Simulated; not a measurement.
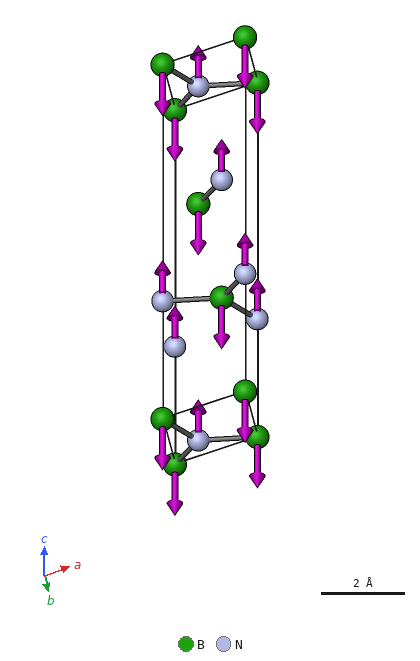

One vibrational mode of solid BN relaxed at 1 GPa at the zone centre. Displacements are drawn as purple arrows; their common scale and sign are arbitrary. Style: ball-and-stick. Shown: the conventional cell (3 times the calculation's cell), from a free direction. Lengths and directions refer to the drawn axes.

All numbers below come from DFT PBE+D3(BJ), scalar-relativistic, plane waves, PAW. (plane-wave cutoff 420 eV; k-point mesh 12 × 12 × 12; occupations fixed; target pressure 1 GPa; no spin polarisation)

Frequencies are those without the non-analytic (LO–TO) term.

**Give the symmetry, activity and frequency of this mode.**

This is the A₁ mode at 742 cm⁻¹, the lowest optical level, infrared- and Raman-active by symmetry. The B sublattice moves against the N sublattice, along c; the B–N bond lengths don't change to first order, so for these it is a bending, tilting or sliding motion; the kinetic energy is shared as B 56 %, N 44 %. Its infrared intensity is 2.2 (D/Å)²/amu.

The PBE+D3(BJ) phonon run behind this needed 57 s (wall time) on one thread of Intel Xeon Platinum 8488C (Sapphire Rapids), with a peak memory of 0.7 GiB. The host was shared, so the time is rough. The program was a development build.
